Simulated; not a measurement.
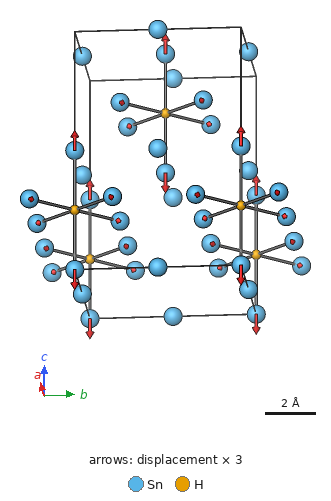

This is a relaxation of solid Sn8H (set up in I4/mmm) (coarse preliminary run). The starting structure is drawn; red arrows show the displacements (the part carried along by the change of the cell is left out), 3 times their true length.

A ball-and-stick model of the conventional cell (2 times the calculation's cell), seen from a free direction. Lengths and directions refer to the drawn axes.

Case: 1 H put on empty site 1 of 8 host cells, relaxed.

Level of theory: DFT PBE, scalar-relativistic, plane waves, PAW.

Input file:
```yaml
crystal:
  lattice:
    - [-3.3503794922, 3.3503794922, 4.9956806595]
    - [3.3503794922, -3.3503794922, 4.9956806595]
    - [3.3503794922, 3.3503794922, -4.9956806595]
  atoms:
    - { symbol: Sn, position: [0.0, 0.0, 0.0] }
    - { symbol: Sn, position: [0.0, 0.0, 0.5] }
    - { symbol: Sn, position: [0.0, 0.5, 0.0] }
    - { symbol: Sn, position: [0.0, 0.5, 0.5] }
    - { symbol: Sn, position: [0.5, 0.0, 0.0] }
    - { symbol: Sn, position: [0.5, 0.0, 0.5] }
    - { symbol: Sn, position: [0.5, 0.5, 0.0] }
    - { symbol: Sn, position: [0.5, 0.5, 0.5] }
    - { symbol: H, position: [0.25, 0.25, 0.0] }
basis:
  ecutwfc: 420
kpoints:
  mp_grid: { grid: [4, 4, 4] }
hamiltonian:
  xc: pbe
scf:
  occupations: { method: gaussian, width: 0.1 }
output:
  forces: true
  stress: true
  eigenvalues: true
relax:
  adjacent_minimum: "off"
  f_tol: 0.0325
  max_steps: 70
  cell: { stress_tol: 0.24 }
```

Run as
```bash
dft run input.yaml --threads 2 --pin off --max-ram 5120MiB --backend cpu --events-out ev --progress --plain --runs-dir out
```

### What happened in the run?

Over 6 accepted moves (9 points after the start) the energy falls by 56.8 meV per cell of the calculation. The largest force component goes from 0.21 to 0.0027 eV/Å. The pressure goes from 0.74 to −0.01 GPa. The line search rejected the trial steps at points 2, 5 of the run, counted from 0. At 1 point the geometry stayed and the basis and grid were re-selected for the new cell (energy shift of 1.1 meV per cell of the calculation at most each time). The largest moves relative to the cell, 0.29 Å, are those of Sn1 and Sn7. Sn7 goes along +c. H stays in place. The volume changes by +1.9 %, with a = b 6.701 → 6.805 Å (+1.6 %), c 9.991 → 9.871 Å (−1.2 %). Among the contacts that change: Sn1–H9 2.498 → 2.761 Å, Sn2–H9 2.369 → 2.318 Å. The space group stays I4/mmm (No. 139).

Timing: the PBE cell relaxation behind this (9 atoms in its input) took 73 s of wall time on 2 threads of Arm Neoverse V1, with a peak memory of 0.61 GiB. The machine was shared, and the program was a development build.
